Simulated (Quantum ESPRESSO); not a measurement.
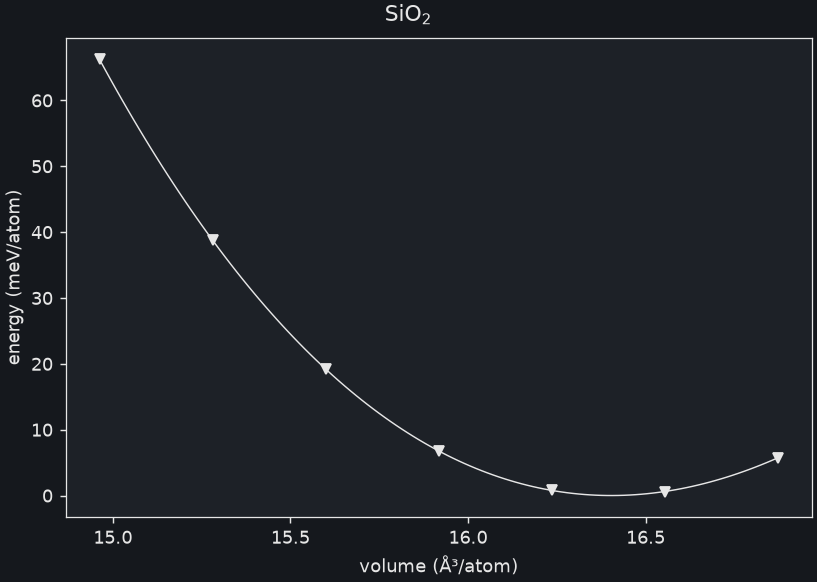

The figure shows the energy against volume for SiO₂, space group R32 (No. 155).

Structure:
```yaml
crystal:
  lattice:
    - [3.97557, 2.29530, 2.61654]
    - [-3.97557, 2.29530, 2.61654]
    - [0.00000, -4.59060, 2.61654]
  atoms:
    - { symbol: Si, position: [0.28433, 0.50000, 0.71567] }
    - { symbol: Si, position: [0.50000, 0.71567, 0.28433] }
    - { symbol: Si, position: [0.71567, 0.28433, 0.50000] }
    - { symbol: O, position: [0.33352, 0.66648, 0.00000] }
    - { symbol: O, position: [0.66648, 0.00000, 0.33352] }
    - { symbol: O, position: [0.00000, 0.33352, 0.66648] }
    - { symbol: O, position: [0.69051, 0.50000, 0.30949] }
    - { symbol: O, position: [0.50000, 0.30949, 0.69051] }
    - { symbol: O, position: [0.30949, 0.69051, 0.50000] }
```

Computed with Quantum ESPRESSO 7.5: plane-wave DFT, no spin polarisation; energies at scaled volumes of the given cell, shape and fractions fixed, counted from the fit's minimum, third-order Birch-Murnaghan fit. Level: PBE.

```tsv
setting	value
k mesh	5×5×5
occupations	Fermi–Dirac
smearing width	0.05 eV
potentials	SSSP 1.3 efficiency PBE
wave cutoff	748.3 eV
density cutoff	5987 eV
```

From this curve and the settings, what does the calculation give for the pressure at the same points?

The pressure falls from 15.76 GPa at volume 14.96 Å³/atom to −3.97 GPa at 16.87 Å³/atom, and changes sign near 16.39 Å³/atom.

```
volume (Å³/atom)  pressure (GPa)
           14.96           15.76
           15.28           11.59
           15.60            7.83
           15.92            4.43
           16.24            1.35
           16.55           -1.44
           16.87           -3.97
```

Note: the atomic fractions, and in a volume scan the shape, are frozen while scaling, which makes layered, chain and framework solids too stiff.

Cost: the PBE equation of state behind this (9 atoms in its input) needed 11 min of wall time on one thread of Arm Neoverse V2. The command was `OMP_NUM_THREADS=1 pw.x -in pw.in > pw.out`. The host was shared, so the time is rough.
